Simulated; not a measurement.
# Calculations on Y2C

**1. Relaxation**

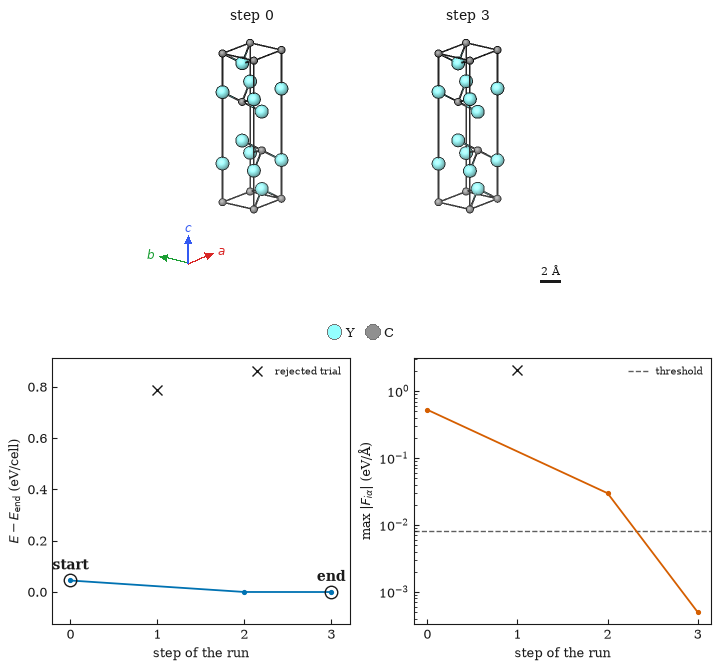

First and last geometry of a relaxation of a crystal of Y₂C (set up in R-3m), with the history of the run. A ball-and-stick model of the cell of the calculation, seen from a free direction.

Case: equal strain along all axes, cell held, atoms relaxed: -2.0 %.

These are results of DFT PBE, scalar-relativistic, plane waves, PAW, not measurements. Settings: plane-wave cutoff 420 eV; k-point mesh 12 × 12 × 2; occupations gaussian; smearing width 0.1 eV; no spin polarisation; atoms relaxed in a fixed cell; force threshold 0.008 eV/Å; at most 40 steps.

Q: Read the history and describe the run.

A: It converged. After 2 accepted moves (3 points after the start) the energy has fallen by 44.9 meV per cell of the calculation. The largest force component goes from 0.53 to 0.0005 eV/Å. The line search rejected the trial step at point 1 of the run, counted from 0. The largest moves, 0.029 Å, are those of Y atoms. C stays in place. The cell stays as it was. Among the contacts that change: Y–Y 3.336 → 3.382 Å, C–Y 2.430 → 2.446 Å. The space group stays R-3m (No. 166).

```
step  E − E(0), meV/atom  largest force component, eV/Å      note
   0                0.00                         0.5268          
   1               82.53                         2.0791  rejected
   2               -4.98                         0.0298          
   3               -4.99                         0.0005
```

**2. Relaxation**

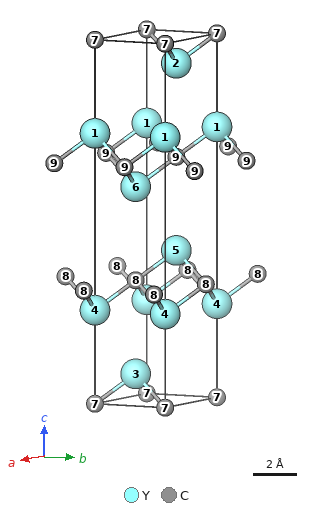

A crystal of Y$_{2}$C (set up in R-3m), before the relaxation. A ball-and-stick model of the cell of the calculation, seen from a free direction.

Case: equal strain along all axes, cell held, atoms relaxed: -6.0 %.

All numbers below come from an electronic-structure code, DFT PBE, scalar-relativistic, plane waves, PAW.

Input file:
```yaml
crystal:
  lattice:
    - [3.3906077287, 0.0, 0.0]
    - [-1.6953038643, 2.9363524273, 0.0]
    - [0.0, 0.0, 17.312657653]
  atoms:
    - { symbol: "Y", position: [0.0, 0.0, 0.7429038607] }
    - { symbol: "Y", position: [0.3333333333, 0.6666666667, 0.923762806] }
    - { symbol: "Y", position: [0.6666666667, 0.3333333333, 0.076237194] }
    - { symbol: "Y", position: [0.0, 0.0, 0.2570961393] }
    - { symbol: "Y", position: [0.3333333333, 0.6666666667, 0.4095705273] }
    - { symbol: "Y", position: [0.6666666667, 0.3333333333, 0.5904294727] }
    - { symbol: C, position: [0.0, 0.0, 0.0] }
    - { symbol: C, position: [0.6666666667, 0.3333333333, 0.3333333333] }
    - { symbol: C, position: [0.3333333333, 0.6666666667, 0.6666666667] }
basis:
  ecutwfc: 420
kpoints:
  mp_grid: { grid: [12, 12, 2] }
hamiltonian:
  xc: pbe
scf:
  occupations: { method: gaussian, width: 0.1 }
output:
  forces: true
  stress: true
  eigenvalues: true
relax:
  adjacent_minimum: "off"
  f_tol: 0.008
  max_steps: 40
```

Predict the outcome.

Answer. The largest moves, 0.026 Å, are those of Y1, Y2, Y3, Y4, Y5 and Y6. Y1 goes along +c. C stays in place. The cell doesn't change. Among the contacts that change: Y1–Y6 3.286 → 3.329 Å, Y1–C9 2.361 → 2.376 Å. The space group stays R-3m (No. 166). The energy falls by 5.2 meV per atom in 2 accepted moves (3 points after the start). Largest force component: 0.59 eV/Å at the start, 0.0002 eV/Å at the end. The line search rejected the trial step at point 1 of the run, counted from 0. The run took roughly 40 core-seconds on a shared host.

**3. Series**

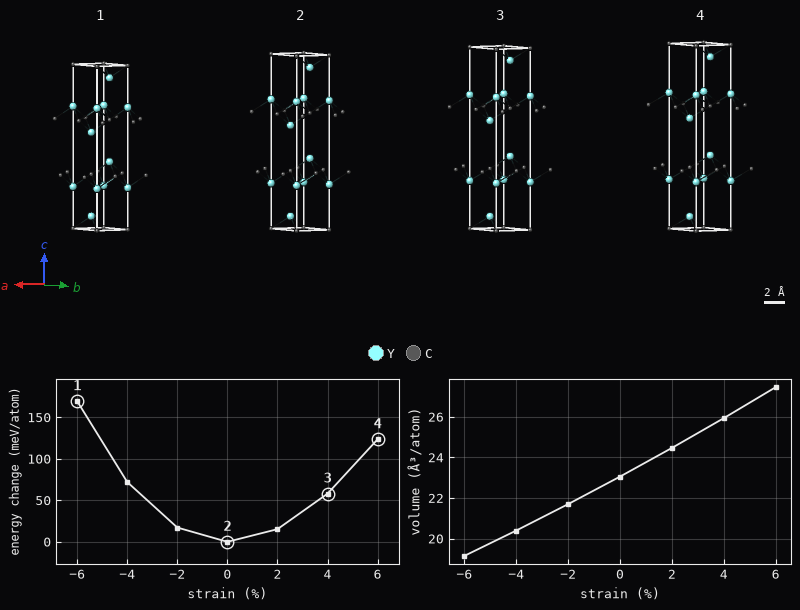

Members of a series of calculations on crystalline Y₂C (set up in R-3m), marked on the first curve. Style: ball-and-stick. Shown: the cell of the calculation, from a free direction.

Level of theory: DFT PBE, scalar-relativistic, plane waves, PAW. Set-up: plane-wave cutoff 420 eV; k-point mesh 12 × 12 × 2; occupations gaussian; smearing width 0.1 eV; no spin polarisation.

Question: Describe the series.

Answer: Equal strain along all axes, cell held, atoms relaxed. 1 (strain −6.0 %): energy change 169 meV/atom, volume 19.15 Å³ per atom. 2 (strain 0.0 %): energy change 0.0 meV/atom, volume 23.06 Å³ per atom. 3 (strain 4.0 %): energy change 58.1 meV/atom, volume 25.94 Å³ per atom. 4 (strain 6.0 %): energy change 124 meV/atom, volume 27.46 Å³ per atom. The rest compares 1 with 4. The volume changes by +43.4 %, with a = b 3.391 → 3.823 Å (+12.8 %), c 17.313 → 19.523 Å (+12.8 %). Some distances before and after: C–Y 2.376 → 2.573 Å.
